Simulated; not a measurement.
```
Mo S
1.0
     3.19309    0.00000    0.00000
    -1.59655    2.76530    0.00000
     0.00000    0.00000   18.23082
Mo S
3 6
Direct
  0.00000 0.00000 0.00000
  0.66667 0.33333 0.33333
  0.33333 0.66667 0.66667
  0.66667 0.33333 0.08591
  0.33333 0.66667 0.41924
  0.00000 0.00000 0.75258
  0.00000 0.00000 0.24742
  0.66667 0.33333 0.58076
  0.33333 0.66667 0.91409
```

Space group R-3m; started from the measured structure prototype, which need not be the ambient phase; computed pressure about −3 GPa in this cell; computed without spin polarisation.

All numbers below come from DFT, PBEsol, plane waves, PAW.

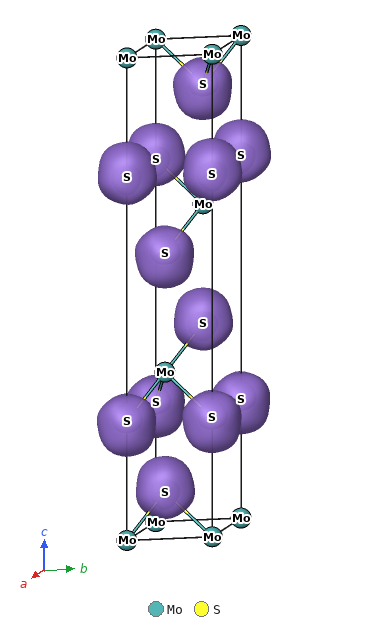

MoS2. Isosurface of the ELF at 0.7 (purple), seen slightly off an axis. Core shells and regions of very low density are left out. Sticks mark near contacts.

Core electrons are frozen (PAW), and the valence fields are smoothed inside the atomic spheres.

Q: Describe the localisation domains.

A: The surface consists of six regions wrapped around S (the valence shell of each), counted in one cell of 9 atoms. Any copies at cell faces, edges or corners count once.

Values along some short contacts:
Mo–S (2.42 Å): the ELF peaks at about 0.85 in the valence shell of S, 0.8 Å from its nucleus, and is about 0.40 at the midpoint.

The PBEsol single point behind this (3 atoms in its input) took 2.4 s of wall time on 4 threads (processor not recorded). Launch command: `dft run input.yaml --threads 4 --pin off --max-ram 3686MiB --backend cpu --events-out ev --progress --plain --runs-dir out`. The program was a development build.
